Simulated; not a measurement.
System: MoP₄, space group C2/c (No. 15).

Starting cell:
```xyz
20
Lattice="-5.2938 0.0000 -0.0097 2.0342 0.0000 -5.4080 0.0000 -11.1144 0.0000" Properties=species:S:1:pos:R:3 pbc="T T T"
Mo   -3.7681   -8.7153   -4.0657
Mo   -1.1212   -3.1581   -4.0608
Mo   -4.7852  -10.0036   -1.3617
Mo   -2.1383   -4.4464   -1.3568
P    -0.5253   -2.7395   -1.7219
P    -3.1722   -8.2967   -1.7267
P    -3.7514   -2.7395   -0.9918
P    -1.1045   -8.2967   -0.9869
P    -2.7343   -4.8650   -3.6958
P    -0.0874  -10.4222   -3.6910
P     0.4918   -4.8650   -4.4259
P    -2.1551  -10.4222   -4.4307
P     0.4676   -1.3547   -4.3823
P    -2.1793   -6.9119   -4.3872
P    -2.7101   -1.3547   -3.7393
P    -0.0632   -6.9119   -3.7345
P    -3.7272   -6.2498   -1.0353
P    -1.0803   -0.6926   -1.0305
P    -0.5495   -6.2498   -1.6783
P    -3.1964   -0.6926   -1.6832
```

Computed with an electronic-structure code: rigid opening of a crystal across a plane by lengthening cell vector c along the normal, one cut a cell, unrelaxed, by plane-wave density functional theory with PAW datasets, free energies less that of the undisturbed cell; scalar-relativistic. Level: PBEsol, no spin polarisation.

- wave cutoff: 420 eV
- k mesh: 8×7×4
- occupations: Gaussian
- smearing width: 0.15 eV
- k shift: (0, 0, 0) (mesh steps)
- start: relaxed
- height of the cut: 0 (fraction of cell vector c)

Predict the separation energy and traction against opening. The opening takes the values −0.30, 0.00, 0.25, 0.50, 1.00, 1.50, 2.00, 3.00, 6.00 Å.

The energy levels off at about 3310 mJ/m², the work of separating the two rigid halves, or 1650 mJ/m² for each new face on average. The energy rises on both sides of the starting structure, which is therefore the lowest of these points. The separation energy is 952.0 mJ/m² at opening −0.30 Å and 3307.3 mJ/m² at 6.00 Å; the lowest computed point is at opening 0.00 Å (0.0 mJ/m²), and no other minimum shows. The traction goes from −76 GPa at opening −0.30 Å to 0 GPa at 6.00 Å, not monotonically, with a high of 27 GPa at 0.50 Å.

| opening (Å) | separation energy (mJ/m²) | traction (GPa) |
| --- | --- | --- |
| −0.30 | 952.0 | −76 |
| 0.00 | 0.0 | 0 |
| 0.25 | 329.5 | 22 |
| 0.50 | 965.0 | 27 |
| 1.00 | 2120.4 | 18 |
| 1.50 | 2790.8 | 9 |
| 2.00 | 3099.7 | 4 |
| 3.00 | 3274.6 | 1 |
| 6.00 | 3307.3 | 0 |

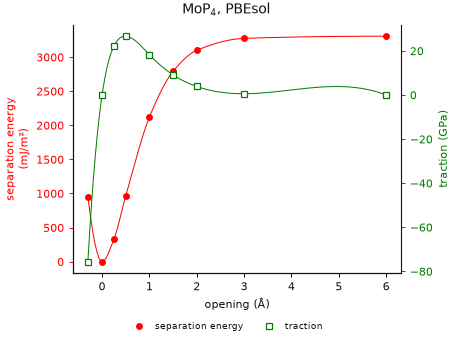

Timing: 9 of the runs behind this (PBEsol single point; inputs of 20 atoms) needed 35 s to 1.9 min of wall time each (median 71 s), on 2 threads of Intel Xeon 6975P-C (Granite Rapids). Launch command: `dft run input.yaml --threads 2 --pin off --max-ram 5120MiB --backend cpu --events-out ev --progress --plain --runs-dir out`. The hosts were shared, and the program was a development build.
